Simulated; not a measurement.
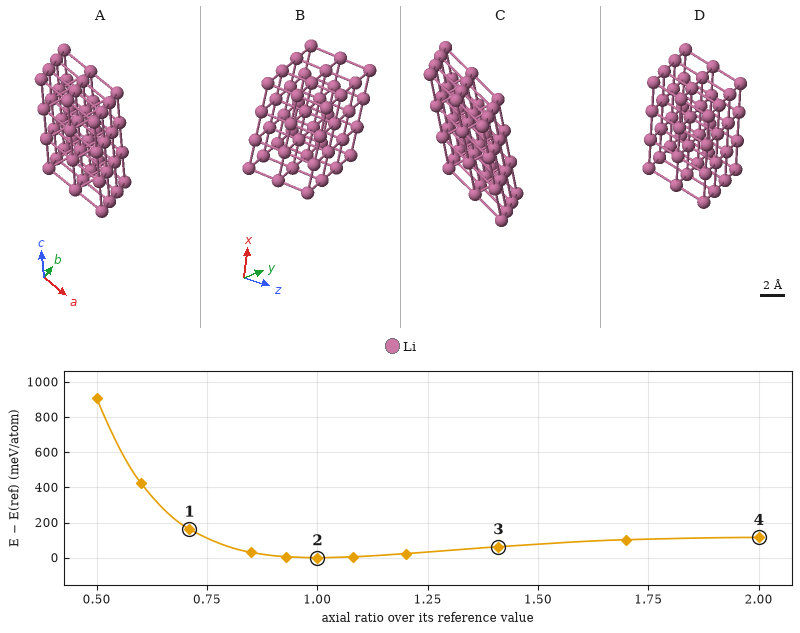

Crystalline Li (Im-3m): the ratio of the cell's length along [111] to its lengths across, counted as 1 for the reference, is changed at fixed volume (a trigonal path), with the atoms kept at their fractional coordinates. x, y and z are the Cartesian axes of the input. The frames are shuffled; the numbered points of the plot belong to them. A ball-and-stick model of the cell of the calculation, repeated 2 × 3 × 3 with one cell outlined, seen slightly off an axis.

Level of theory: DFT LDA, scalar-relativistic, plane waves, PAW. Settings: plane-wave cutoff 420 eV; k-point mesh 22 × 22 × 22; occupations gaussian; smearing width 0.15 eV; no spin polarisation. Energies (free energies at the smearing named) are counted from the cell as listed in its source, which wasn't relaxed.

> Which frame belongs to which numbered point?

Point 1 is frame C (the relative ratio 0.71, 162 meV/atom); 2 is frame A (the relative ratio 1.00, 0 meV/atom); 3 is frame D (the relative ratio 1.41, 62 meV/atom); 4 is frame B (the relative ratio 2.00, 115 meV/atom). Of the computed points the lowest is at the relative ratio 1.00, 0 meV/atom. The unrelaxed reference is under a pressure of −1.5 GPa. The distortion takes the space group from Im-3m to R-3m, except for Pm-3m at 2.00. At the relative ratio 2.00 the cell of the drawing goes a 3.031 → 2.778 Å, b 3.031 → 2.778 Å, c 3.031 → 2.778 Å, α 109.5° → 90.0°, β 109.5° → 90.0°, γ 109.5° → 90.0°.

Timing: 11 of the runs behind this (LDA single point) needed 4.4 to 16 s of wall time each (median 12 s), on one thread of Arm Neoverse N1. Launch command: `dft run input.yaml --threads 1 --pin off --max-ram 1228MiB --backend cpu --events-out ev --progress --plain --runs-dir out`. The hosts were shared with other jobs. The program was a development build.
